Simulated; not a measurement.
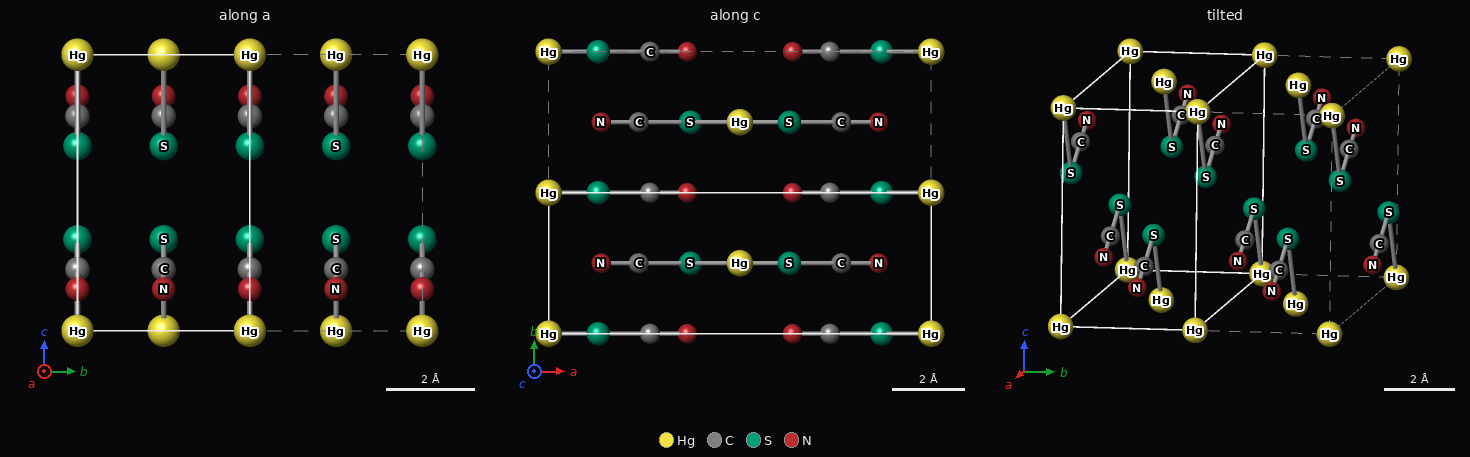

This ball-and-stick model is shown along the a axis, along the c axis and slightly off an axis. One conventional unit cell is drawn solid; the view covers 1×2×1 cells. Cell: a = 10.731 Å, b = 3.946 Å, c = 6.335 Å, α = 90.00°, β = 93.95°, γ = 90.00°.

Summary of the structure:

The material is HgC₂S₂N₂. It belongs to space group C2/m (No. 12) and has a base-centred monoclinic lattice. It has 14 atoms to the cell (2 Hg, 4 C, 4 S, 4 N). Hg sits among two S in a linear arrangement at about 2.4 Å. Each C has one S and one N in a nearly linear arrangement (about 1.6 Å to S, 1.2 Å to N). The coordination shell of S holds one C and one Hg in a bent arrangement (about 1.6 Å to C, 2.4 Å to Hg). Around each N lies one C at about 1.2 Å. The bonds build separate HgC2S2N2 groups.

The cell started as a structure as deposited in the Crystallography Open Database. Earlier steps of the study may have refined or changed the cell and positions. It went into a calculation with the program.

At this level of theory the cell isn't at rest (force components up to 0.7 eV/Å), so its distances can differ from those at equilibrium, the more so the softer the solid.

The run behind this (7 atoms in its input) took 64 s on one NVIDIA H100 GPU, with 2 threads of AMD EPYC 7R13 (Zen 3). The host was shared, so the time is rough. The program was a development build.
